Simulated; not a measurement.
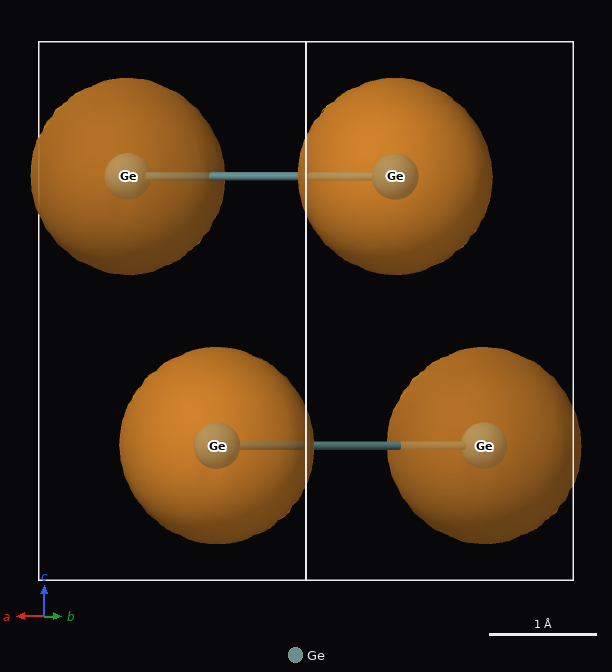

The picture shows: Ge. Isosurface of the valence electron density at 0.5 e/Å³ (orange), seen along [110]. Sticks mark near contacts.

Space group Cmcm; a cell that goes back to a database of computed crystals (as listed there, or changed since), not necessarily the ambient phase; computed pressure about −2 GPa in this cell.

These are results of DFT PBEsol+D3(BJ), scalar-relativistic, plane waves, PAW, not measurements.

In a PAW calculation such maps are meaningful between the atoms, not at the nuclei.

```xyz
4
Lattice="2.8830 0.0000 0.0000 0.0000 5.0271 0.0000 0.0000 0.0000 5.0377" Properties=species:S:1:pos:R:3 pbc="T T T"
Ge    0.0000    1.6763    3.7783
Ge    1.4415    4.1898    3.7783
Ge    0.0000    3.3508    1.2594
Ge    1.4415    0.8373    1.2594
```

Q: How is the density connected at this value?

A: At this value the density breaks into separate islands; it holds about 75 % of the electrons treated as valence (semicore included). It bridges none of the near contacts. It is pinched off along the sampled Ge–Ge (2.88 Å) contacts. On the grid the lowest density along these lines, outside the cores, is 0.22 e/Å³ (Ge–Ge, 2.88 Å).

Q: Does the calculation make it a metal, or give it a gap?

A: It is metallic or semimetallic at this level of theory: no gap opens.

Timing: the PBEsol+D3(BJ) single point behind this (2 atoms in its input) took 29 s on one thread of Arm Neoverse V1, with a peak memory of 0.59 GiB. Command: `dft run input.yaml --threads 1 --pin off --max-ram 2560MiB --backend cpu --events-out ev --progress --plain --runs-dir out`. The host was shared, and the program was a development build.
